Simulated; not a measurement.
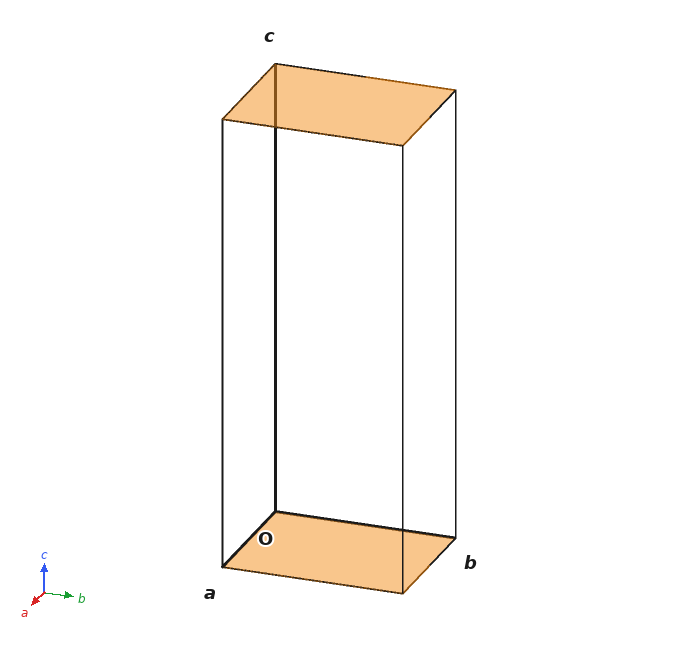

Every member of one family of equally spaced planes, hx + ky + lz = a whole number, that cuts the unit cell is shaded (one member passes through the origin O). Crystal: Li₂CuO₂, a calculation's input that goes back to an entry of the Crystallography Open Database (an earlier step may have relaxed or displaced it). Geometry calculated from the standardised cell; symmetry tolerance 0.002 Å.

a = 2.904 Å, b = 3.706 Å, c = 9.372 Å, α = 90.00°, β = 90.00°, γ = 90.00°.

> Index the planes.

(0 0 1); the opposite sign names the same planes. The member next to the origin meets the axes a never, b never, c at 1.

> What is the spacing?

d = 9.372 Å.

> The space group is No. 71, Immm. How many reflections hkl are equivalent to this one (itself included), and does it occur?

2 reflections are equivalent in the Laue class mmm. The reflection is systematically absent, by the centring.

The PBE+U single point behind this (5 atoms in its input) took 1.8 min (wall time) on one thread (processor not recorded). The program was a development build.
